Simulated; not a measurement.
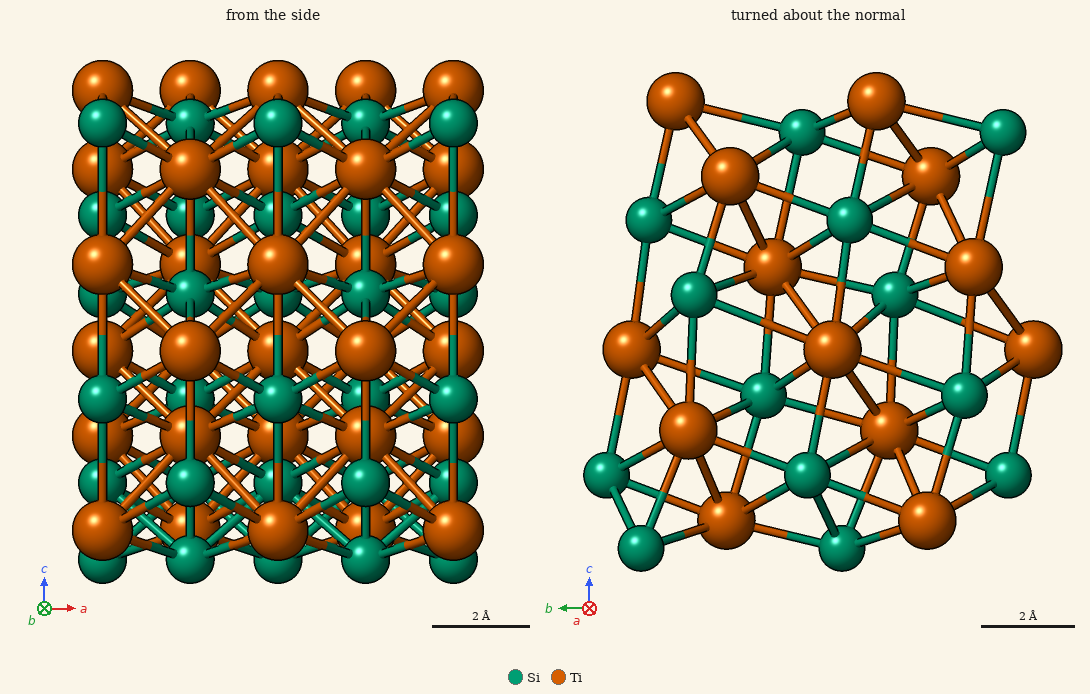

A ball-and-stick picture of a periodic slab, seen from the side and turned about the normal. The surface normal points up in side views; the vacuum is left out. 2×1 cells are drawn in the plane, with atoms at the edges repeated.

The cell holds 12 Ti, 12 Si. The slab was cut from bulk TiSi (Cmmm).

> Give the termination of both faces.

The top face ends in Ti, the bottom face in Si. The faces differ, so the slab can carry a dipole.

> What is its extent along the surface normal?

About 10 Å from the lowest to the highest atom.

> What is the order of the atomic planes, starting from the top?

Twelve planes: Ti / Si / Ti / Si / Ti / Si / Ti / Si / Ti / Si / Ti / Si.

> Which crystal face is exposed?

(0 1 1).

Results below were computed with DFT PBE, scalar-relativistic, plane waves, PAW; the settings were 420 eV cutoff, a 10×4×1 k-point mesh, Gaussian smearing of 0.1 eV, no spin polarisation.

> Predict the work functions of both surfaces.

3.09 eV at the top and 4.55 eV at the bottom.

The structure was taken from a structure based on an entry of the Crystallography Open Database, from which, or from its relaxed cell, a slab was cut. The atoms were relaxed in a fixed cell with DFT PBE, scalar-relativistic, plane waves, PAW.

Timing: the PBE relaxation behind this (24 atoms in its input) took 29 min (wall time) on 2 threads of Intel Xeon Platinum 8488C (Sapphire Rapids), with a peak memory of 2.4 GiB. Launch command: `dft run input.yaml --threads 2 --pin off --max-ram 5120MiB --backend cpu --events-out ev --progress --plain --runs-dir out`. The host was shared with other jobs. The program was a development build.
